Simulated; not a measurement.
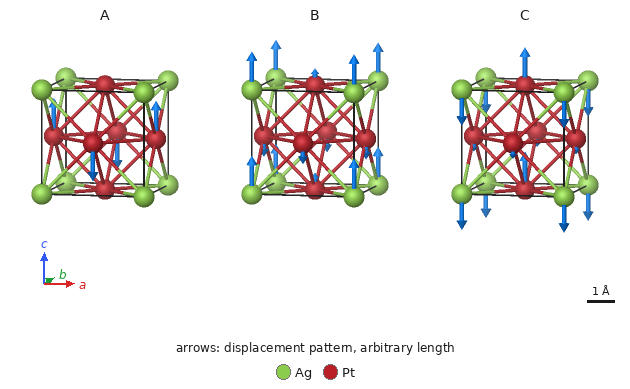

Modes of solid AgPt3, space group Pm-3m (No. 221), at the zone centre (one member of each degenerate set). The blue arrows give the relative displacements of the atoms. Style: ball-and-stick. Shown: the cell of the calculation, slightly off an axis.

Computed with an electronic-structure code, DFT LDA, scalar-relativistic, plane waves, PAW.

The frequencies depend somewhat on the k-mesh and the smearing.

Q: Which are infrared-active and which Raman-active?

A: A is T₂u, silent by symmetry (neither infrared- nor Raman-active) (125 cm⁻¹). B is T₁u, infrared-active by symmetry (209 cm⁻¹). C is T₁u, infrared-active by symmetry (134 cm⁻¹). The crystal has a centre of inversion, so no mode is both. In a metal the free carriers screen the infrared response.

Time and hardware: a run of the LDA phonon calculation behind this took 12 min on one thread of Intel Xeon Platinum 8259CL (Skylake/Cascade Lake), with a peak memory of 2.1 GiB. The host was shared with other jobs. The program was a development build.
